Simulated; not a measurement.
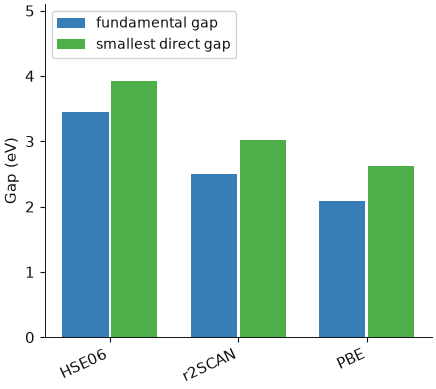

Gaps of Ta$_{2}$O$_{5}$, space group P2/m, 7 atoms in the cell, epitaxial (xy) strain +2.0%, at several levels of theory on one cell (plane waves and PAW; edges over the mesh and the special points).

Q: How does the gap depend on the level, and does its kind change?

A: In rising order: PBE 2.09 eV, r2SCAN 2.49 eV and HSE06 3.44 eV. It is indirect at every level.

Timing: 3 timed runs behind this needed 10 to 44 s of wall time each, on 2 threads of AMD EPYC 7R13 (Zen 3), plus one NVIDIA H100 GPU for one of the runs. Shared hosts; development build.
